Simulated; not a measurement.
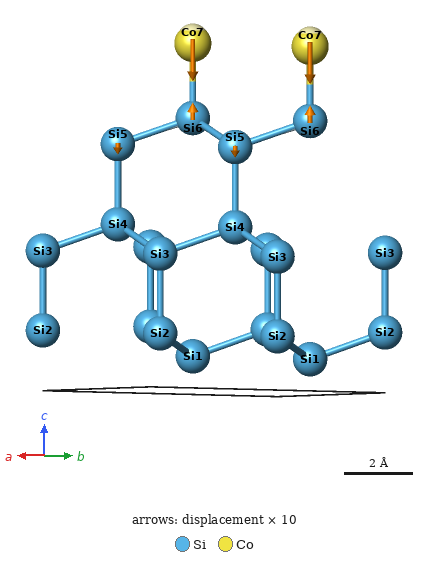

A constrained relaxation of a slab of composition CoSi₆ (cut from the Fd-3m phase). The starting structure is drawn faded, the final one solid; orange arrows show the displacements, magnified 10 times.

The picture is a ball-and-stick view of the 1 × 2 repeat of the cell, outlined in the plane, without the vacuum, seen from a free direction.

Case: Co put at a top Si site. The slab is the (1 1 1) face of Si with Co on it. 3 atoms are held fixed.

All numbers below come from DFT PBEsol, scalar-relativistic, plane waves, PAW.

Input file:
```yaml
crystal:
  lattice:
    - [3.8417168264, 0.0, 0.0]
    - [-1.9208584132, 3.3270243658, 0.0]
    - [0.0, 0.0, 26.0576844708]
  atoms:
    - { symbol: Si, position: [0.3333333333, 0.6666666667, 0.3261993601] }
    - { symbol: Si, position: [0.0, 0.0, 0.3562936366] }
    - { symbol: Si, position: [0.0, 0.0, 0.4465764664] }
    - { symbol: Si, position: [0.6666666667, 0.3333333333, 0.4759187092] }
    - { symbol: Si, position: [0.6666666667, 0.3333333333, 0.5684833002] }
    - { symbol: Si, position: [0.3333333333, 0.6666666667, 0.5943515514] }
    - { symbol: Co, position: [0.3333333333, 0.6666666667, 0.6856873722], spin: 3.0 }
basis:
  ecutwfc: 420
kpoints:
  mp_grid: { grid: [9, 9, 1] }
hamiltonian:
  xc: pbesol
scf:
  occupations: { method: gaussian, width: 0.05 }
output:
  forces: true
  eigenvalues: true
  populations: true
  write_density: true
  write_potential: true
  elf: true
  volumetric_format: npy
magnetization:
  spin_polarized: true
relax:
  adjacent_minimum: "off"
  f_tol: 0.03
  max_steps: 70
  constraints: [{ sites: [0, 1, 2] }]
efield:
  axis: 3
  dipole_correction: true
  ramp_width: 0.04
```

Launched with:
```bash
dft run input.yaml --threads 1 --pin off --max-ram 2560MiB --backend cpu --events-out ev --progress --plain --runs-dir out
```

What did the optimiser do to the structure, and how much energy did it gain?

Co7 moves most: 0.12 Å along the normal (−c). Largest moves by element: Co 0.12 Å, Si 0.05 Å. The cell doesn't change. Among the contacts that change: Si6–Co7 2.380 → 2.204 Å, Si4–Si5 2.412 → 2.369 Å, Si5–Si6 2.318 → 2.345 Å. Among the angles between lasting bonds that change: Si4–Si5–Si6 106.9° → 108.9°, Si5–Si6–Co7 106.9° → 108.9°. After 3 accepted moves (4 points after the start) the energy has fallen by 0.115 eV per cell of the calculation. Largest force component left free by the constraints: 1.3 eV/Å at the start, 0.0053 eV/Å at the end. 1 step only repeated the SCF at the same geometry.

Limits of the set-up: the periodic images lie only 3.8 Å apart, so the values are limited by the cell's size.

The PBEsol relaxation behind this (7 atoms in its input) took 2.3 min of wall time on one thread of Intel Xeon Platinum 8375C (Ice Lake), with a peak memory of 0.68 GiB. The host was shared, and the program was a development build.
